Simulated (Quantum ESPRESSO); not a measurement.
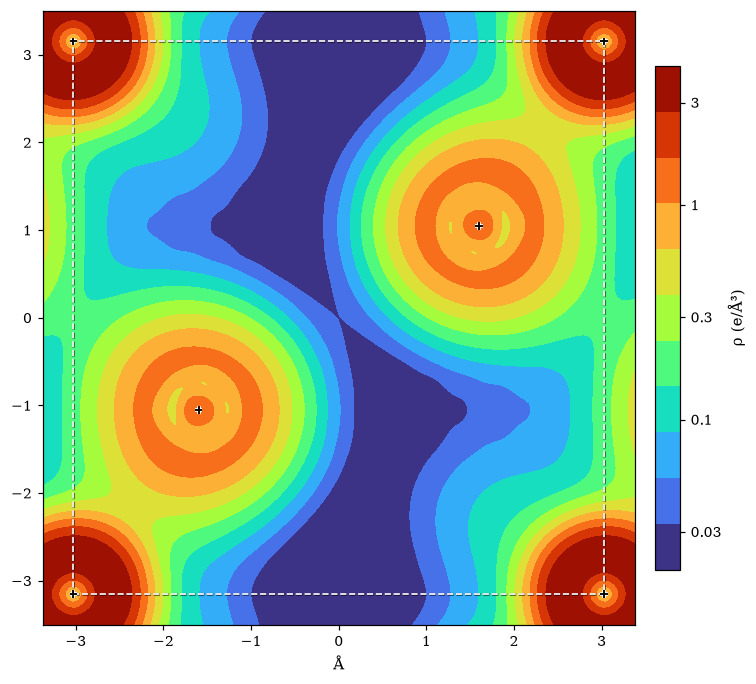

The valence charge density (pseudo) on a plane through atoms (crosses mark nuclei in the plane).

Level of theory: Kohn-Sham DFT of a periodic cell, PBE, SSSP 1.3 efficiency PBE (Quantum ESPRESSO).

Candidates:
A. CoO, a = 3.02 Å, b = 3.02 Å, c = 4.21 Å, α = 90.00°, β = 90.00°, γ = 90.00°. Space group I4/mmm; spin-polarised.
B. CdTe, a = 4.63 Å, b = 4.63 Å, c = 7.60 Å, α = 90.00°, β = 90.00°, γ = 120.00°. Space group P6₃mc; a structure from a database of computed crystals, not necessarily the ambient phase.
C. HfS$_{2}$, a = 3.64 Å, b = 3.64 Å, c = 6.06 Å, α = 90.00°, β = 90.00°, γ = 120.00°. Space group P-3m1; a structure from a database of computed crystals, not necessarily the ambient phase.

> Which system is this?

Candidate C: HfS$_{2}$ on the (110) plane of the conventional cell, which holds Hf and S. Hf–S (2.54 Å): ρ is about 0.45 e/Å³ halfway.

Run times: 3 timed runs behind this (PBE single point; inputs of 2 to 4 atoms) needed 75 s to 9.7 min of wall time each, on 1 to 2 threads of Arm Neoverse V1. The hosts were shared, so the times are rough. Quantum ESPRESSO was version 7.5.
